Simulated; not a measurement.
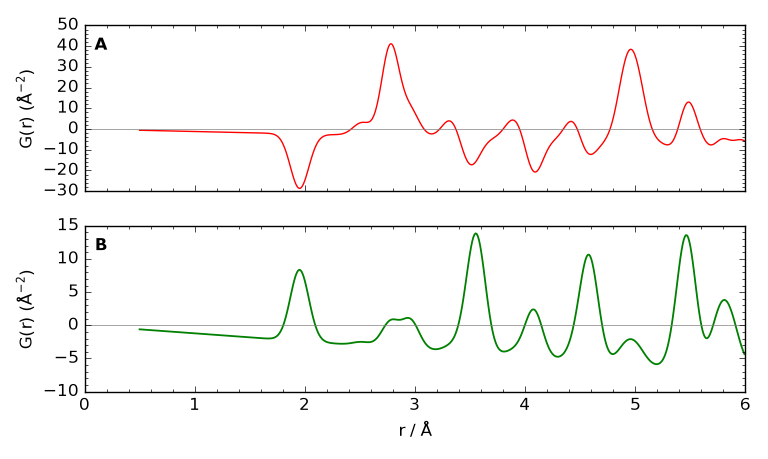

Two calculated pair distribution functions of the same structure of TiO2, one with X-ray weights (atomic numbers) and one with neutron weights (tabulated coherent scattering lengths, natural isotope mix where the element has one), both with peak width σ = 0.08 Å. Structure used: the input geometry of an electronic-structure calculation (not necessarily at equilibrium).

Question: Which curve is the neutron PDF?

Answer: Curve A is the neutron PDF and B the X-ray PDF. The weight that changes most is that of O–O (first at 2.52 Å): 0.18 for X-rays, 2.02 for neutrons. The scattering length of Ti is negative, so pairs with the other elements point downwards in the neutron curve.

Question: Give the weight with which each partial g(r) enters the total (Faber–Ziman weights, summing to 1).

Answer:
| pair | X-ray | neutron |
| --- | --- | --- |
| Ti–Ti | 0.34 | 0.18 |
| Ti–O | 0.49 | -1.20 |
| O–O | 0.18 | 2.02 |

Scattering lengths used: Ti -3.44 fm, O 5.80 fm.

The run behind this (6 atoms in its input) took 13 s of wall time on 2 threads (processor not recorded). The program was a development build.
